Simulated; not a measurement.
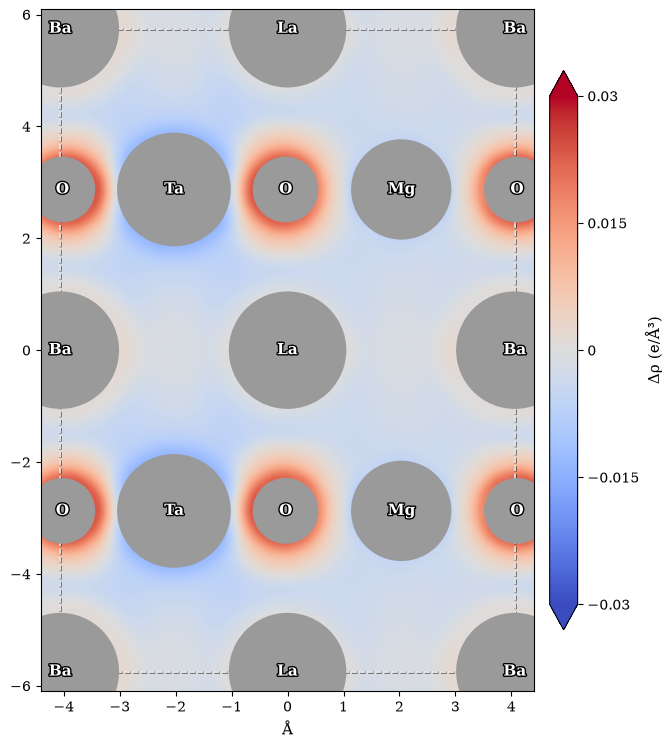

BaLaMgTaO$_{6}$: difference of two self-consistent densities at the same geometry, ρ(r2SCAN) − ρ(PBE), on the (011) plane of the conventional cell. Grey discs cover the cores, where the PAW densities can't be compared. Cores are masked to 1.0 Å (Ba), 1.0 Å (La), 0.9 Å (Mg), 1.0 Å (Ta) and 0.6 Å (O).

Space group F-43m. Spin-orbit coupling, left out here, splits and shifts the levels of such heavy elements, by tenths of an eV up to several eV. The cell comes from a database of computed structures, not from a measurement.

Both runs: unnamed code, scalar-relativistic, plane waves and PAW, same cutoff, k-points and PAW files (made with PBE).

> What differs between the two levels of theory?

Against PBE, and outside the masked cores, the largest gain lies at the edge of the masked core of O, and the largest loss lies at the edge of the masked core of Ta.
Bader charges are Ba +1.53, La +2.12, Mg +1.74, Ta +2.85 and O −1.37 e with PBE and Ba +1.57, La +2.20, Mg +1.76, Ta +2.96 and O −1.42 e with r2SCAN.
At this volume the pressure is −1 GPa with PBE and −5 GPa with r2SCAN.
The gap on the mesh is 3.02 eV with PBE and 3.56 eV with r2SCAN.

Run times: 71 s (r2SCAN) and 81 s (base cell), on 2 threads of Intel(R) Xeon(R) Platinum 8259CL CPU @ 2.50GHz (Skylake/Cascade Lake), with other jobs on the host.
